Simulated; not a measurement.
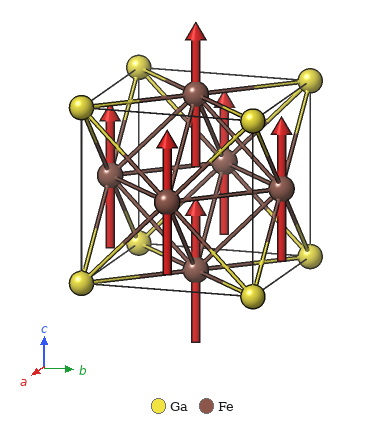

A ball-and-stick rendering, viewed slightly off an axis. The lines enclose the simulation cell; boundary atoms appear with their images. Arrows are the site magnetic moments above 0.25 μB; longer means larger, and red and blue are up and down (without spin-orbit coupling the axis itself is arbitrary).

This is the state reached for GaFe$_{3}$. All computed values are from DFT PBE+D3(BJ), scalar-relativistic, plane waves, PAW. Settings: 420 eV cutoff, a 12×12×12 k-point grid, Gaussian smearing of 0.1 eV, collinear spins.

How are the moments ordered?

Ferromagnetic (within this cell). Site moments: 3 Fe +2.4 μB. The net spin moment of the whole cell is 6.9 μB.

Its origin is a structure as deposited in the Crystallography Open Database. The final geometry of a relaxation with DFT PBE+D3(BJ), scalar-relativistic, plane waves, PAW is shown.

The PBE+D3(BJ) cell relaxation behind this (4 atoms in its input) took 2.3 min (wall time) on one thread of Arm Neoverse V1. The host was shared, so the time is rough. The program was a development build.
